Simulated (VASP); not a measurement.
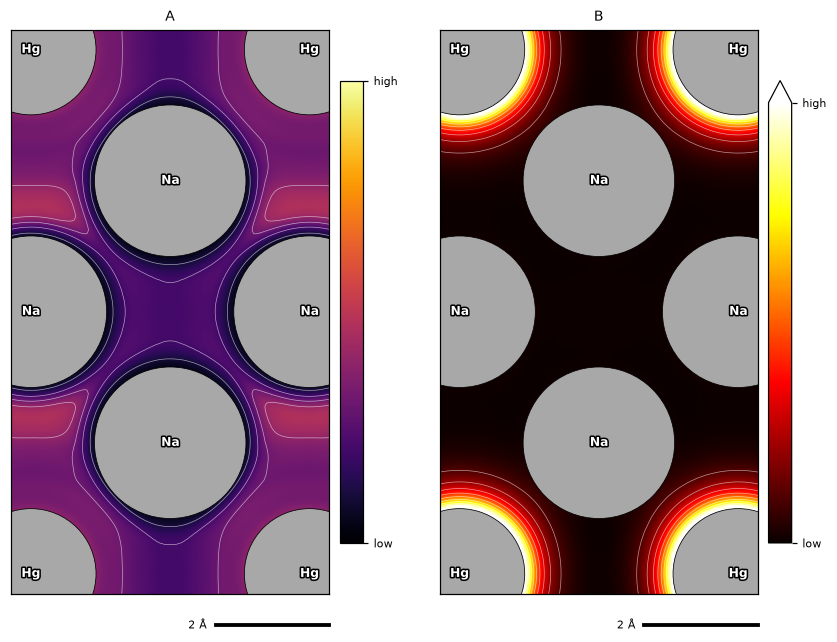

Na3Hg: 2 fields on the (010) plane of the conventional cell, with unlabelled colour scales. Grey discs cover the atomic cores.

Space group I4/mmm; a cell that goes back to a database of computed crystals (as listed there, or changed since), not necessarily the ambient phase.

Computed with Kohn-Sham DFT of a periodic cell, PBE0 with D3, VASP PAW PBE potentials, recommended (VASP 6.6.1).

```cif
data_structure
_symmetry_space_group_name_H-M 'P 1'
_symmetry_Int_Tables_number 1
_cell_length_a 4.9017
_cell_length_b 4.9017
_cell_length_c 9.2198
_cell_angle_alpha 90.000
_cell_angle_beta 90.000
_cell_angle_gamma 90.000
_cell_volume 221.52
loop_
_atom_site_label
_atom_site_type_symbol
_atom_site_fract_x
_atom_site_fract_y
_atom_site_fract_z
_atom_site_occupancy
Hg1 Hg 0.00000 0.00000 0.00000 1
Hg2 Hg 0.50000 0.50000 0.50000 1
Na1 Na 0.00000 0.00000 0.50000 1
Na2 Na 0.50000 0.50000 0.00000 1
Na3 Na 0.50000 0.00000 0.25000 1
Na4 Na 0.00000 0.50000 0.75000 1
Na5 Na 0.00000 0.50000 0.25000 1
Na6 Na 0.50000 0.00000 0.75000 1
```

Match the panels to the quantities (electron localisation function and valence pseudo-density).

Answer. Panel A: electron localisation function. Panel B: valence pseudo-density. From the grid: Na–Na (3.36 Å): ρ is about 0.04 e/Å³ halfway; the ELF is about 0.25 at the midpoint: no localised pair shows between them. Na–Hg (3.36 Å): the density is about 0.09 e/Å³ at the midpoint, with its minimum of 0.05 e/Å³ about 1.3 Å from Na; the ELF is about 0.30 at the midpoint.

The PBE0+D3 single point behind this (4 atoms in its input) took 22 min of wall time on one MPI rank of Intel Xeon 6975P-C (Granite Rapids). The host was shared, so the time is rough.
